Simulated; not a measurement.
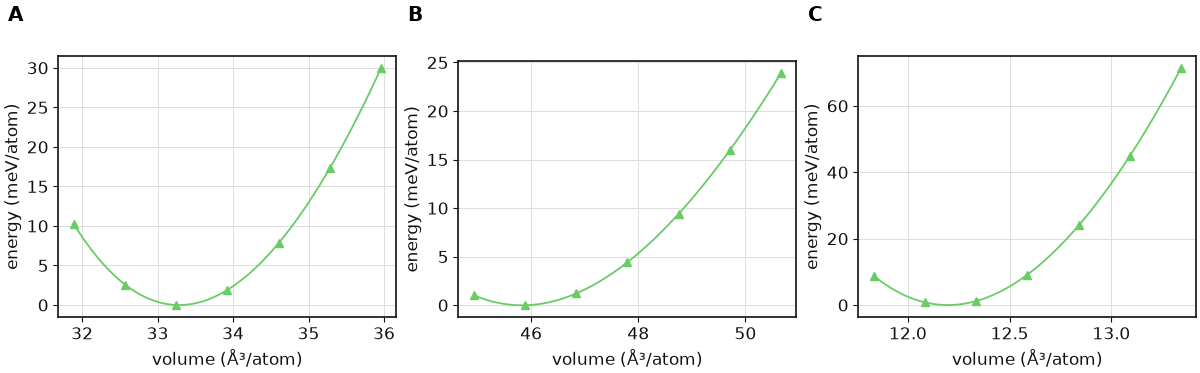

Each panel shows the energy against volume for one of these solids: CsSnI₃, Pm-3m (No. 221); HfC, P6_3/mmc (No. 194); Te, P3_121 (No. 152).

Computed with an electronic-structure code: all-electron LAPW DFT, no spin polarisation; energies at scaled volumes of the given cell, shape and fractions fixed, counted from the fit's minimum, third-order Birch-Murnaghan fit. Level: PBEsol.

Question: Match the panels to the solids.

Answer: A is Te (energy from 0.01 meV/atom to 29.97 meV/atom, V0 33.28 Å³/atom, B0 51.7 GPa); B is CsSnI₃ (energy from 0.01 meV/atom to 23.90 meV/atom, V0 45.83 Å³/atom, B0 18.2 GPa); C is HfC (energy from 0.81 meV/atom to 71.40 meV/atom, V0 12.2 Å³/atom, B0 247 GPa).

For HfC, limits of the calculation: the atomic fractions, and in a volume scan the shape, are frozen while scaling, which makes layered, chain and framework solids too stiff.

For Te, limits of the calculation: the atomic fractions, and in a volume scan the shape, are frozen while scaling, which makes layered, chain and framework solids too stiff.

Run times: 3 timed runs behind this (PBEsol equation of state; inputs of 3 to 5 atoms) took 20 s to 2.8 min of wall time each, on 2 to 4 threads of various AMD EPYC and Arm Neoverse processors. The hosts were shared with other jobs. The program was a development build.
